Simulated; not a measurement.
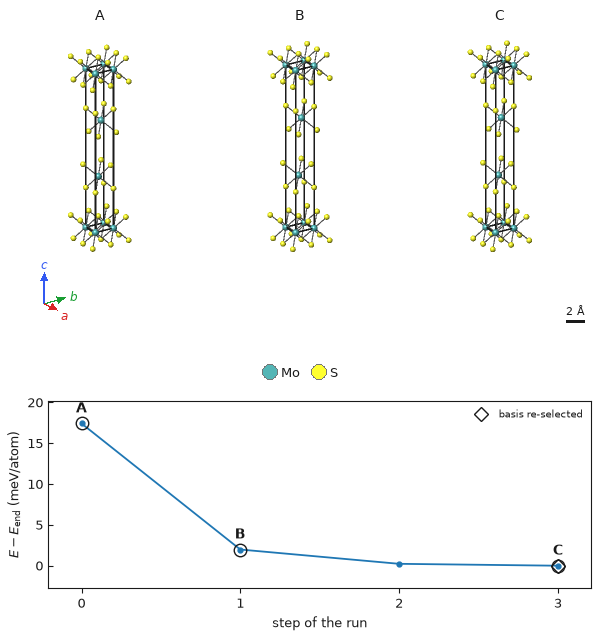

Frames of a relaxation of a crystal of MoS$_{2}$ (set up in R-3m) (coarse preliminary run), marked on the history of the run. A ball-and-stick model of the conventional cell (3 times the calculation's cell), seen slightly off an axis. Lengths and directions refer to the drawn axes.

Level of theory: DFT r2SCAN, scalar-relativistic, plane waves, PAW.

The input:
```yaml
crystal:
  lattice:
    - [1.5855007458, 0.9153892824, 6.115]
    - [-1.5855007458, 0.9153892824, 6.115]
    - [0.0, -1.8307785648, 6.115]
  atoms:
    - { symbol: Mo, position: [0.0, 0.0, 0.0] }
    - { symbol: S, position: [0.75, 0.75, 0.75] }
    - { symbol: S, position: [0.25, 0.25, 0.25] }
basis:
  ecutwfc: 500
kpoints:
  mp_grid: { grid: [6, 6, 6] }
hamiltonian:
  xc: r2scan
scf:
  occupations: { method: gaussian, width: 0.1 }
output:
  forces: true
  stress: true
  eigenvalues: true
relax:
  adjacent_minimum: "off"
  f_tol: 0.05
  max_steps: 80
  cell: { stress_tol: 0.5 }
```

Run as
```bash
dft run input.yaml --threads 2 --pin off --max-ram 5120MiB --backend cpu --events-out ev --progress --plain --runs-dir out
```

Q: Describe the path.

A: The energy falls by 17.4 meV per atom in 2 accepted moves (3 points after the start). Largest force component: 0.73 eV/Å at the start, 0.042 eV/Å at the end. Pressure: 6.98 GPa at the start and −0.17 GPa at the end. At 1 point the geometry stayed and the basis and grid were re-selected for the new cell (energy shift of 0.2 meV per atom at most each time). The largest moves relative to the cell, 0.013 Å, are those of S2 and S3. S2 goes along −c. Mo stays in place. The volume changes by +5.5 %, with a = b 3.171 → 3.218 Å (+1.5 %), c 18.345 → 18.800 Å (+2.5 %). Some distances before and after: Mo1–S2 2.385 → 2.422 Å. The space group stays R-3m (No. 166). Cost: 44 s on 2 threads of AMD EPYC (Zen 3), with other jobs on the host, peak memory 0.5 GiB. Energy changes below include the shifts from bases selected anew. From step 0 to 1: S atoms move most (0.02 Å), volume +7.0 %, energy −15.4 meV per atom. From step 1 to 3: volume −1.4 %, energy −2.0 meV per atom.

Limits of the set-up: without a dispersion correction the spacing of layers or molecules that only dispersion holds together is unreliable.
